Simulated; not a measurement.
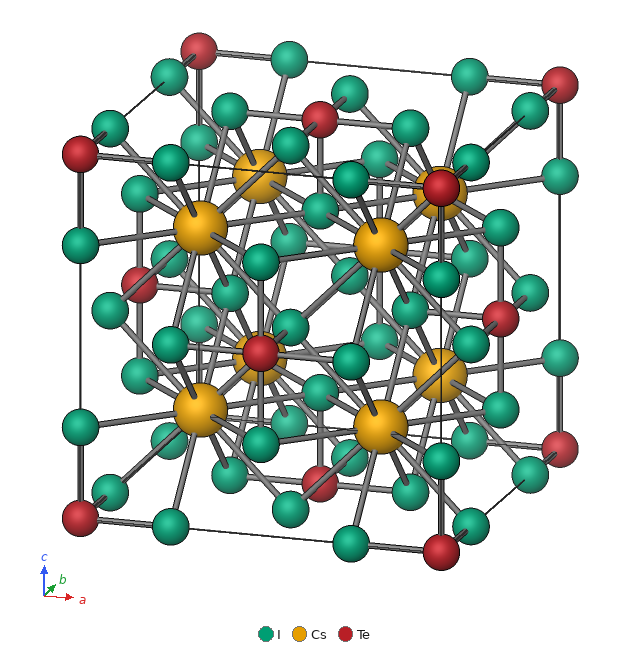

The crystal in a ball-and-stick representation, seen from a general direction. The lines enclose the conventional unit cell; boundary atoms appear with their images.

Summary of the structure:

The compound is Cs₂TeI₆. Space group: Fm-3m (No. 225). Lattice: face-centred cubic. Content of the cell: 8 Cs, 4 Te, 24 I (Z = 4). Each I atom has four Cs and one Te in a distorted square pyramidal arrangement around it. Around each Cs lie twelve I in a cuboctahedral arrangement. Te is surrounded by six I in an octahedral arrangement. With all bonds counted the structure is a three-dimensional framework. Leaving out the bonds to Cs, what remains is separate TeI6 groups.

The model is a structure as deposited in the Crystallography Open Database, scaled to 100.8 % of the listed volume; its atoms and cell weren't optimised. A calculation with the program used it as input.

Cost: the run behind this (9 atoms in its input) took 2.4 min of wall time on one thread (processor not recorded). The program was a development build.
